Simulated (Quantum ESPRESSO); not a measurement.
**Run report: Fe, projected density-of-states run (part 2 of 2)**

Fe (Im-3m, 1 atom in the cell); Kohn-Sham DFT of a periodic cell, PBEsol, GBRV 1.5 PBEsol, spin-polarised (Quantum ESPRESSO 7.5); cutoff 761.92 eV, 9×9×9 k-mesh, fermi-dirac of 0.05 eV, collinear spins. The structure derives from an entry of the Crystallography Open Database.

Geometry of the input (Å; fractional positions):
```
-1.4430  1.4430  1.4430
1.4430  -1.4430  1.4430
1.4430  1.4430  -1.4430
Fe 0.0000  0.0000  0.0000
```

## What the program printed, continued
```
          k = 0.0000-0.1925 0.5774 (   571 PWs)   bands (ev):

   -70.9716 -37.3079 -37.1803 -37.1167  12.7847  13.5179  14.6003  15.3434
    16.7749  20.0965  25.0196  30.6844  33.3747  39.2153  44.7124  46.1475
    49.7291

          k = 0.0962-0.0962 0.5774 (   573 PWs)   bands (ev):

   -70.9691 -37.2783 -37.2048 -37.1363  12.9586  13.1558  14.7867  15.6264
    16.4547  19.9119  27.6107  28.0674  34.9664  36.4289  44.1542  47.2233
    53.7228

          k =-0.7698-0.1925-0.1925 (   572 PWs)   bands (ev):

   -70.9632 -37.2911 -37.2313 -37.1357  12.8964  13.1120  14.6852  15.9016
    16.6334  22.6070  24.3351  27.2783  35.1027  37.6731  41.6497  46.9320
    53.8300

          k =-0.0000-0.0000 0.5774 (   574 PWs)   bands (ev):

   -70.9669 -37.2384 -37.1966 -37.1966  12.7739  13.0893  15.5349  15.5349
    16.1495  19.3873  29.5973  29.5973  32.4938  34.2675  44.1468  50.5106
    53.2133

          k = 0.0000-0.0962 0.6736 (   574 PWs)   bands (ev):

   -70.9557 -37.2777 -37.2247 -37.2010  12.6526  12.7301  15.6864  15.9014
    16.6847  22.1846  26.1268  28.1456  32.6841  34.9913  40.3216  50.4127
    54.3911

          k =-0.7698-0.0962-0.0962 (   574 PWs)   bands (ev):

   -70.9504 -37.2642 -37.2642 -37.2080  12.5294  12.5294  15.7857  16.5664
    16.5664  25.0631  25.0631  25.9109  33.8027  33.8027  38.3065  50.9400
    57.4835

          k = 0.0000 0.0000 0.7698 (   582 PWs)   bands (ev):

   -70.9453 -37.2600 -37.2535 -37.2535  12.3333  12.3353  16.5359  16.5359
    16.6591  24.5713  26.5576  26.5576  31.8560  32.7913  37.0567  52.9539
    59.5601

 ------ SPIN DOWN ----------

          k = 0.0000 0.0000 0.0000 (   603 PWs)   bands (ev):

   -67.9662 -33.9943 -33.9943 -33.9943   8.8128  16.8183  16.8183  16.8183
    18.6102  18.6102  40.5045  40.5045  40.5045  46.0913  46.0913  49.0682
    49.0683

          k = 0.0962 0.0962 0.0000 (   579 PWs)   bands (ev):

   -67.9581 -34.0406 -34.0096 -33.9942   9.3022  16.6614  16.7749  17.0983
    18.4583  18.6228  38.2649  39.8929  40.4151  44.9166  44.9876  45.3624
    47.7296

          k = 0.1925 0.1925 0.0000 (   581 PWs)   bands (ev):

   -67.9374 -34.1568 -34.0482 -33.9942  10.6638  16.2802  16.5372  17.8599
    18.3072  18.6726  33.8316  37.8427  40.2490  41.3621  43.8439  46.0004
    49.5272

          k = 0.2887 0.2887 0.0000 (   577 PWs)   bands (ev):

   -67.9139 -34.2872 -34.0919 -33.9941  12.4288  15.8718  16.3840  18.4044
    18.7624  18.8452  29.2293  35.7793  38.4703  40.1214  43.4754  48.8755
    49.9717

          k = 0.3849 0.3849 0.0000 (   574 PWs)   bands (ev):

   -67.8985 -34.3714 -34.1203 -33.9941  13.4486  15.6179  17.1420  18.5140
    18.8421  19.5848  25.7865  34.5976  36.7644  40.0587  43.5680  49.6741
    52.7537

          k = 0.1925 0.0962 0.0962 (   578 PWs)   bands (ev):

   -67.9437 -34.1206 -34.0266 -34.0053  10.2334  16.4592  16.5256  17.6672
    18.2583  18.6981  35.9014  36.9961  41.1034  41.2079  44.7693  46.6169
    50.0280

          k = 0.2887 0.1925 0.0962 (   578 PWs)   bands (ev):

   -67.9216 -34.2341 -34.0730 -34.0098  11.8611  16.0524  16.2033  18.2243
    18.6201  18.8316  31.6590  34.6469  38.3496  41.2740  45.5820  46.7033
    52.0383

          k = 0.3849 0.2887 0.0962 (   571 PWs)   bands (ev):

   -67.9021 -34.3301 -34.1191 -34.0109  13.3868  15.7191  16.2922  18.4046
    18.8954  19.7687  27.3898  33.2039  36.3971  41.2322  45.8570  47.7377
    53.2610

          k = 0.4811 0.3849 0.0962 (   570 PWs)   bands (ev):

   -67.8944 -34.3675 -34.1376 -34.0111  13.8116  15.6032  16.7736  18.4798
    19.0143  20.4789  25.2204  32.6619  35.6743  41.2103  45.9549  48.1731
    54.9987

          k = 0.3849 0.1925 0.1925 (   572 PWs)   bands (ev):

   -67.9035 -34.2972 -34.1241 -34.0288  13.4396  15.6491  15.9763  18.2778
    18.8778  19.9926  29.7574  30.2707  36.6231  42.0141  45.5476  50.6443
    52.4457

          k = 0.4811 0.2887 0.1925 (   573 PWs)   bands (ev):

   -67.8917 -34.3224 -34.1791 -34.0352  14.4161  15.5316  15.9554  18.4724
    18.9119  21.7349  26.1140  29.0372  35.7242  42.4940  45.9108  50.9457
    53.8787

          k = 0.5774 0.2887 0.2887 (   577 PWs)   bands (ev):

   -67.8876 -34.2620 -34.2620 -34.0431  15.0688  15.5029  15.5029  18.7169
    18.7169  24.4930  24.4930  26.6156  35.5691  44.1955  44.1955  52.2349
    57.5692

          k = 0.1925 0.1925 0.1925 (   588 PWs)   bands (ev):

   -67.9272 -34.2166 -34.0303 -34.0303  11.5113  16.0503  16.0503  18.5540
    18.5540  18.6579  33.8911  33.8911  36.3398  43.1614  48.5301  48.5301
    49.9754

          k = 0.2887 0.2887 0.1925 (   575 PWs)   bands (ev):

   -67.9084 -34.2937 -34.0900 -34.0346  13.2076  15.6584  15.7565  18.5690
    18.7588  19.9090  29.6793  32.3319  33.6637  44.1986  48.6358  49.7401
    51.3243

          k = 0.3849 0.3849 0.1925 (   577 PWs)   bands (ev):

   -67.8961 -34.3313 -34.1412 -34.0374  14.1487  15.4474  16.1608  18.6485
    18.8601  21.2918  25.9813  31.4732  32.4519  44.2203  48.7037  50.7470
    53.0210

          k =-0.0000-0.0000 0.1925 (   579 PWs)   bands (ev):

   -67.9502 -34.0528 -34.0251 -34.0251   9.7779  16.7954  16.7954  17.1049
    18.0624  18.8041  37.5020  39.4842  39.4842  41.4417  45.5070  45.5070
    48.7682

          k = 0.3849 0.2887 0.2887 (   569 PWs)   bands (ev):

   -67.8968 -34.3017 -34.1393 -34.0667  14.5413  15.3894  15.5559  18.6985
    18.8519  21.6241  28.0879  28.6507  31.7717  46.4290  49.4844  52.1327
    53.3319

          k = 0.4811 0.3849 0.2887 (   567 PWs)   bands (ev):

   -67.8923 -34.2800 -34.1887 -34.0743  14.8518  15.3541  15.7407  18.7696
    18.8717  23.4322  25.4186  27.9464  31.3218  47.0597  49.6572  52.8624
    56.2578

          k = 0.0000-0.0962 0.2887 (   582 PWs)   bands (ev):

   -67.9302 -34.1551 -34.0645 -34.0313  11.0955  16.5338  16.6187  17.7355
    17.7908  18.9472  34.1480  37.0659  37.6877  41.2180  44.4562  45.6558
    51.1705

          k =-0.0000-0.1925 0.3849 (   576 PWs)   bands (ev):

   -67.9073 -34.2789 -34.1089 -34.0292  12.7948  16.1671  16.2018  17.9952
    18.7874  19.1477  29.5270  35.3718  35.7881  42.5231  43.2668  45.9315
    54.3020

          k = 0.0962-0.0962 0.3849 (   579 PWs)   bands (ev):

   -67.9094 -34.2361 -34.1107 -34.0535  12.5700  16.1387  16.5340  17.6308
    18.5023  19.2333  32.0847  32.6501  38.2234  39.3375  44.1196  48.9974
    51.6556

          k = 0.0000-0.2887 0.4811 (   568 PWs)   bands (ev):

   -67.8924 -34.3592 -34.1379 -34.0275  13.7918  15.9346  16.3452  18.1875
    19.5468  19.8887  25.8873  34.4326  34.4911  42.7098  44.2045  45.6767
    52.5625

          k = 0.0962-0.1925 0.4811 (   573 PWs)   bands (ev):

   -67.8911 -34.3135 -34.1609 -34.0562  13.9685  15.6812  16.3186  17.9801
    19.0242  20.3787  27.8693  30.9522  37.1696  40.5663  43.5695  49.3123
    51.6562

          k =-0.7698-0.2887-0.2887 (   576 PWs)   bands (ev):

   -67.8839 -34.3442 -34.1817 -34.0558  14.3962  15.7977  16.0687  18.1005
    19.3020  21.7629  25.2816  30.3801  36.6105  42.0749  42.8716  48.2996
    50.9781

          k =-0.6736-0.1925-0.2887 (   573 PWs)   bands (ev):

   -67.8805 -34.3061 -34.2344 -34.0639  14.9801  15.2813  15.9661  18.3930
    18.9267  22.8173  26.3516  27.2894  39.4589  39.5285  41.9921  48.7435
    55.6886

          k = 0.3849 0.3849 0.3849 (   565 PWs)   bands (ev):

   -67.8925 -34.2474 -34.1492 -34.1492  15.3024  15.3024  15.3351  18.8780
    18.8780  23.9556  27.2162  27.2162  28.1613  51.1157  52.7094  52.7094
    54.2279

          k = 0.0000 0.0000 0.3849 (   575 PWs)   bands (ev):

   -67.9117 -34.1699 -34.1055 -34.1055  12.2499  16.6915  17.0122  17.0122
    17.8493  19.2335  34.8110  35.0512  35.0512  36.9390  48.3568  48.3568
    49.5251

          k =-0.0000-0.0962 0.4811 (   573 PWs)   bands (ev):

   -67.8907 -34.2589 -34.1519 -34.1164  13.6308  15.8177  16.9696  17.5249
    18.6639  19.8163  30.3664  32.8508  34.6086  37.6311  47.5593  48.7759
    50.7450

          k = 0.0000-0.1925 0.5774 (   571 PWs)   bands (ev):

   -67.8770 -34.3281 -34.1820 -34.1115  14.4561  15.3637  16.8257  17.7516
    19.4513  21.5539  26.2846  31.4725  34.1175  39.7480  45.5776  46.8267
    50.3993

          k = 0.0962-0.0962 0.5774 (   573 PWs)   bands (ev):

   -67.8743 -34.2944 -34.2101 -34.1331  14.4790  15.2029  17.0109  18.0352
    19.0598  21.4708  28.6659  28.9568  35.7247  37.0604  44.9778  47.9555
    54.2657

          k =-0.7698-0.1925-0.1925 (   572 PWs)   bands (ev):

   -67.8678 -34.3085 -34.2402 -34.1323  14.7918  14.9608  16.8494  18.3641
    19.2633  23.7859  25.5566  28.1844  35.8309  38.2594  42.5844  47.6608
    54.4124

          k =-0.0000-0.0000 0.5774 (   574 PWs)   bands (ev):

   -67.8718 -34.2499 -34.2005 -34.2005  14.2512  15.2022  17.8723  17.8723
    18.7289  20.9349  30.3983  30.3983  33.5342  35.0023  45.0389  51.1510
    53.7454

          k = 0.0000-0.0962 0.6736 (   574 PWs)   bands (ev):

   -67.8595 -34.2928 -34.2320 -34.2059  14.4833  14.6926  18.0804  18.2957
    19.3460  23.2709  27.0340  28.8383  33.7046  35.7724  41.3201  50.9977
    54.9804

          k =-0.7698-0.0962-0.0962 (   574 PWs)   bands (ev):

   -67.8536 -34.2769 -34.2769 -34.2134  14.4506  14.4506  18.1661  19.1723
    19.1723  25.9021  25.9021  26.6677  34.7138  34.7138  39.3856  51.4987
    58.0214

          k = 0.0000 0.0000 0.7698 (   582 PWs)   bands (ev):

   -67.8480 -34.2721 -34.2645 -34.2645  14.2344  14.2820  19.1318  19.1318
    19.3218  25.2546  27.0802  27.0802  33.0814  33.8486  38.1636  53.4112
    60.1900

     the Fermi energy is    16.7938 ev

!    total energy              =    -250.19308169 Ry
     estimated scf accuracy    <          9.7E-13 Ry
     smearing contrib. (-TS)   =      -0.00071698 Ry
     internal energy E=F+TS    =    -250.19236472 Ry

     The total energy is F=E-TS. E is the sum of the following terms:
     one-electron contribution =    -118.55257572 Ry
     hartree contribution      =      68.09333857 Ry
     xc contribution           =     -28.90684617 Ry
     ewald contribution        =    -170.82628139 Ry

     total magnetization       =     2.46 Bohr mag/cell
     absolute magnetization    =     2.56 Bohr mag/cell

     convergence has been achieved in  15 iterations

     Forces acting on atoms (cartesian axes, Ry/au):

     atom    1 type  1   force =     0.00000000    0.00000000    0.00000000

     Total force =     0.000000     Total SCF correction =     0.000000

     Computing stress (Cartesian axis) and pressure

          total   stress  (Ry/bohr**3)                   (kbar)     P=     -141.64
  -0.00096283  -0.00000000  -0.00000000         -141.64       -0.00       -0.00
  -0.00000000  -0.00096283  -0.00000000           -0.00     -141.64       -0.00
  -0.00000000  -0.00000000  -0.00096283           -0.00       -0.00     -141.64

=------------------------------------------------------------------------------=
   JOB DONE.
=------------------------------------------------------------------------------=
```

## File nscf.out
```
This program is part of the open-source Quantum ESPRESSO suite
     for quantum simulation of materials; please cite
         "P. Giannozzi et al., J. Phys.:Condens. Matter 21 395502 (2009);
         "P. Giannozzi et al., J. Phys.:Condens. Matter 29 465901 (2017);
         "P. Giannozzi et al., J. Chem. Phys. 152 154105 (2020);
          URL
     in publications or presentations arising from this work. More details at

     Atomic positions and unit cell read from directory:
     ./tmp/pwscf.save/

     Message from routine setup:
     using ibrav=0 with symmetry is DISCOURAGED, use correct ibrav instead
     [opt_tetra]  Optimized tetrahedron method is used.

     K-points division:     npool     =       2
     Subspace diagonalization in iterative solution of the eigenvalue problem:
     a serial algorithm will be used

     G-vector sticks info
     --------------------
     sticks:   dense  smooth     PW     G-vecs:    dense   smooth      PW
     Sum         739     375    151                12887     4585    1157

     Using Slab Decomposition

     bravais-lattice index     =            0
     lattice parameter (alat)  =       4.7231  a.u.
     unit-cell volume          =      81.1065 (a.u.)^3
     number of atoms/cell      =            1
     number of atomic types    =            1
     number of electrons       =        16.00
     number of Kohn-Sham states=           17
     kinetic-energy cutoff     =      56.0000  Ry
     charge density cutoff     =     448.0000  Ry
     Exchange-correlation= SLA  PW   PSX  PSC
                           (   1   4  10   8   0   0   0)

     celldm(1)=   4.723086  celldm(2)=   0.000000  celldm(3)=   0.000000
     celldm(4)=   0.000000  celldm(5)=   0.000000  celldm(6)=   0.000000

     crystal axes: (cart. coord. in units of alat)
               a(1) = (  -0.577350   0.577350   0.577350 )
               a(2) = (   0.577350  -0.577350   0.577350 )
               a(3) = (   0.577350   0.577350  -0.577350 )

     reciprocal axes: (cart. coord. in units 2 pi/alat)
               b(1) = ( -0.000000  0.866025  0.866025 )
               b(2) = (  0.866025 -0.000000  0.866025 )
               b(3) = (  0.866025  0.866025  0.000000 )

     PseudoPot. # 1 for Fe read from file:
     fe_pbesol_v1.5.uspp.F.UPF
     Pseudo is Ultrasoft + core correction, Zval = 16.0
     Generated by new atomic code, or converted to UPF format
     Using radial grid of  861 points,  6 beta functions with:
                l(1) =   0
                l(2) =   0
                l(3) =   1
                l(4) =   1
                l(5) =   2
                l(6) =   2
     Q(r) pseudized with  8 coefficients,  rinner =    1.000   1.000   1.000
                                                       1.000   1.000

     atomic species   valence    mass     pseudopotential
     Fe               16.00    55.84500     Fe( 1.00)

     Starting magnetic structure
     atomic species   magnetization
     Fe              0.188

     48 Sym. Ops., with inversion, found

   Cartesian axes

     site n.     atom                  positions (alat units)
         1        Fe     tau(   1) = (   0.0000000   0.0000000   0.0000000  )

     number of k points=   104 (tetrahedron method)

     Number of k-points >= 100: set verbosity='high' to print them.

     Dense  grid:    12887 G-vectors     FFT dimensions: (  32,  32,  32)

     Smooth grid:     4585 G-vectors     FFT dimensions: (  24,  24,  24)

     Check: negative core charge=   -0.000041
     Generating pointlists ...
     new r_m :   0.4125 (alat units)  1.9483 (a.u.) for type    1

     The potential is recalculated from file :
     ./tmp/pwscf.save/charge-density

     Starting wfcs are random

     Band Structure Calculation
     Davidson diagonalization with overlap

     ethr =  6.25E-11,  avg # of iterations = 21.6

     End of band structure calculation

     Number of k-points >= 100: set verbosity='high' to print the bands.

     the Fermi energy is    16.7563 ev
     (compare with:    16.7938 eV, computed in scf)

=------------------------------------------------------------------------------=
   JOB DONE.
=------------------------------------------------------------------------------=
```

## File projwfc.out
```
This program is part of the open-source Quantum ESPRESSO suite
     for quantum simulation of materials; please cite
         "P. Giannozzi et al., J. Phys.:Condens. Matter 21 395502 (2009);
         "P. Giannozzi et al., J. Phys.:Condens. Matter 29 465901 (2017);
         "P. Giannozzi et al., J. Chem. Phys. 152 154105 (2020);
          URL
     in publications or presentations arising from this work. More details at

     ./tmp/pwscf.save/

     IMPORTANT: XC functional enforced from input :
     Exchange-correlation= PBESOL
                           (   1   4  10   8   0   0   0)
     Any further DFT definition will be discarded
     Please, verify this is what you really want

     G-vector sticks info
     --------------------
     sticks:   dense  smooth     PW     G-vecs:    dense   smooth      PW
     Sum         739     375    151                12887     4585    1157

     Using Slab Decomposition

     Check: negative core charge=   -0.000041

     Optimized tetrahedron method (read from file)
     [opt_tetra]  Optimized tetrahedron method is used.

     Calling projwave ....
     Subspace diagonalization in iterative solution of the eigenvalue problem:
     a serial algorithm will be used

  Problem Sizes
  natomwfc =           13
  nbnd     =           17
  nkstot   =          208
  npwx     =          603
  nkb      =           18

     Atomic states used for projection
     (read from pseudopotential files):

     state #   1: atom   1 (Fe ), wfc  1 (l=0 m= 1)
     state #   2: atom   1 (Fe ), wfc  2 (l=1 m= 1)
     state #   3: atom   1 (Fe ), wfc  2 (l=1 m= 2)
     state #   4: atom   1 (Fe ), wfc  2 (l=1 m= 3)
     state #   5: atom   1 (Fe ), wfc  3 (l=2 m= 1)
     state #   6: atom   1 (Fe ), wfc  3 (l=2 m= 2)
     state #   7: atom   1 (Fe ), wfc  3 (l=2 m= 3)
     state #   8: atom   1 (Fe ), wfc  3 (l=2 m= 4)
     state #   9: atom   1 (Fe ), wfc  3 (l=2 m= 5)
     state #  10: atom   1 (Fe ), wfc  4 (l=0 m= 1)
     state #  11: atom   1 (Fe ), wfc  5 (l=1 m= 1)
     state #  12: atom   1 (Fe ), wfc  5 (l=1 m= 2)
     state #  13: atom   1 (Fe ), wfc  5 (l=1 m= 3)

[... projections at each k point ...]
Lowdin Charges:

     Atom #   1: total charge =  15.9345, s =  2.4118, p =  7.1770, d =  6.3457,
                 spin up      =   9.1782, s =  1.1952,
                 spin up      =   9.1782, p =  3.5234, pz=  1.1745, px=  1.1745, py=  1.1745,
                 spin up      =   9.1782, d =  4.4596, dz2=  0.9226, dxz=  0.8714, dyz=  0.8714, dx2-y2=  0.9226, dxy=  0.8714,
                 spin down    =   6.7563, s =  1.2165,
                 spin down    =   6.7563, p =  3.6536, pz=  1.2179, px=  1.2179, py=  1.2179,
                 spin down    =   6.7563, d =  1.8861, dz2=  0.2817, dxz=  0.4409, dyz=  0.4409, dx2-y2=  0.2817, dxy=  0.4409,
                 polarization =   2.4219, s = -0.0213, p = -0.1303, d =  2.5734,
     Spilling Parameter:   0.0041

=------------------------------------------------------------------------------=
   JOB DONE.
=------------------------------------------------------------------------------=
```

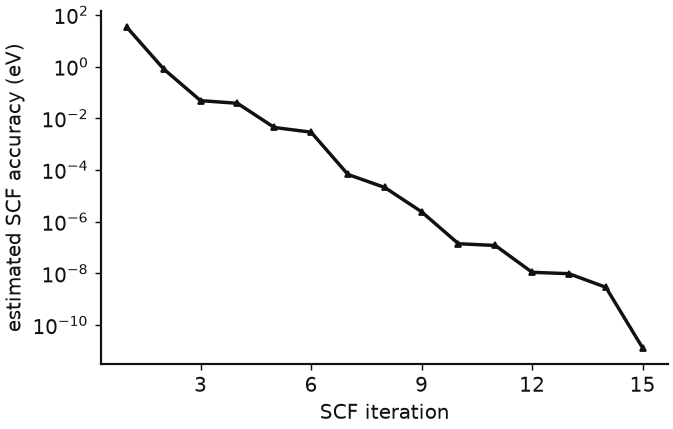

Fig. 1: Convergence of the self-consistent field: estimated SCF accuracy against the iteration. The field takes 15 iterations in all.

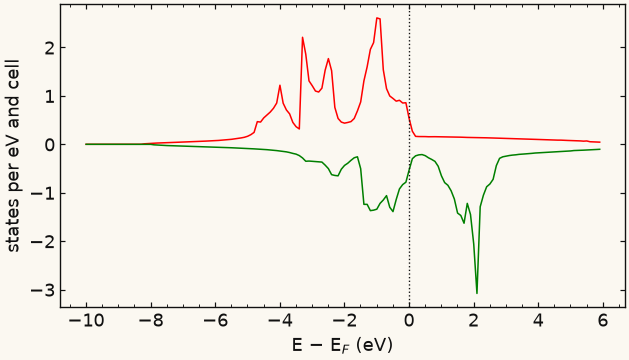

Fig. 2: Density of states from the levels on the mesh of the run, whose fine structure reflects that mesh, with energies from the Fermi level of the run (spin down drawn downwards). At the top of the window the curve may fall because the computed bands end.

## Summary

```json
{"quantity": "outcome", "value": "converged"}
{"quantity": "space group (tolerance 0.01 Å)", "value": "Im-3m (229)"}
{"quantity": "electrons treated", "value": "16"}
{"quantity": "free energy", "value": "−3404.0503 eV"}
{"quantity": "Fermi energy", "value": "16.794 eV"}
{"quantity": "gap on the k-point mesh", "value": "none (metallic)"}
{"quantity": "net moment of the cell", "value": "2.46 μB"}
{"quantity": "integrated absolute moment", "value": "2.56 μB"}
{"quantity": "pressure", "value": "−14.16 GPa"}
{"quantity": "largest force (length of the vector)", "value": "under 0.001 eV/Å"}
{"quantity": "wall time", "value": "19 s (CPU time 36 s)"}
{"quantity": "peak memory", "value": "0.14 GiB"}
```

## Notes

Points of doubt noted for this run: coarse mesh. The cell is under a tension of 14.2 GPa at this level, so it is not at its volume of zero pressure.

Hardware: 2 MPI ranks of Arm Neoverse V2. The host was shared with other jobs.
